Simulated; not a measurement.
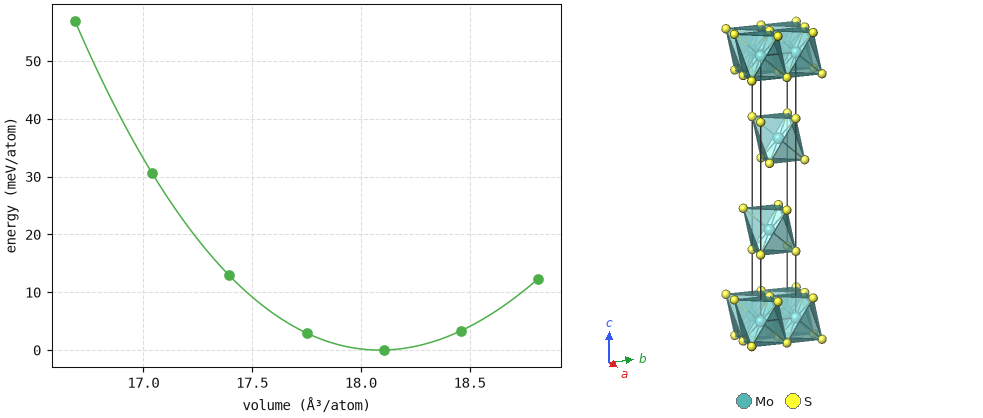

The picture above shows the energy against volume for MoS₂, space group R-3m (No. 166). The conventional cell is drawn beside the plot.

Cell as given: a = 6.383 Å, b = 6.383 Å, c = 6.383 Å, α = 28.76°, β = 28.76°, γ = 28.76°; 3 atoms.

Calculation: plane-wave DFT, no spin polarisation; energies at scaled volumes of the given cell, shape and fractions fixed, counted from the fit's minimum, third-order Birch-Murnaghan fit. Level: PBEsol.

k mesh 10×10×10; occupations Fermi–Dirac; smearing width 0.05 eV; potentials built-in PAW; wave cutoff 420 eV; density cutoff 1680 eV.

This calculation gives: equilibrium volume 18.09 Å³/atom and bulk modulus 145 GPa.

Now the level changes from PBEsol to r2SCAN. The second calculation uses wave cutoff 500.0 eV. Predict the effect.

The equilibrium volume rises from 18.09 to 18.57 Å³/atom (+2.7 %) and the bulk modulus falls from 145 to 140 GPa (−3.4 %).

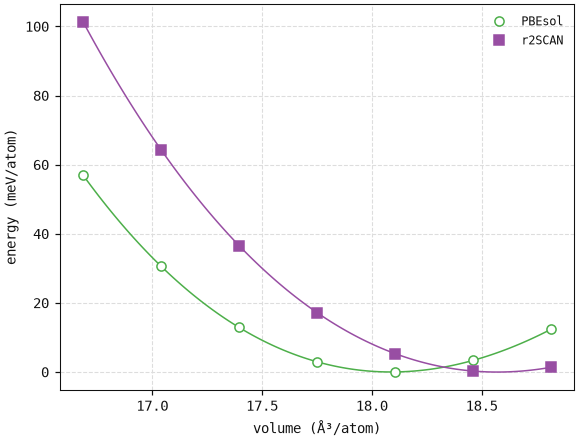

The two results together.

For both, limits of the calculation: the atomic fractions, and in a volume scan the shape, are frozen while scaling, which makes layered, chain and framework solids too stiff.

V0 and the bulk modulus come from third-order Birch–Murnaghan fits.

Wall times with 3 atoms in the input: PBEsol single point (7 runs), 4.4 to 7.1 s each; r2SCAN single point (7 runs), 8.1 to 16 s each; PBEsol equation of state, 37 s; r2SCAN equation of state, 83 s. They ran on one thread of Intel Xeon at 2.3 GHz. This isn't a like-for-like benchmark. The hosts were shared, and the program was a development build.
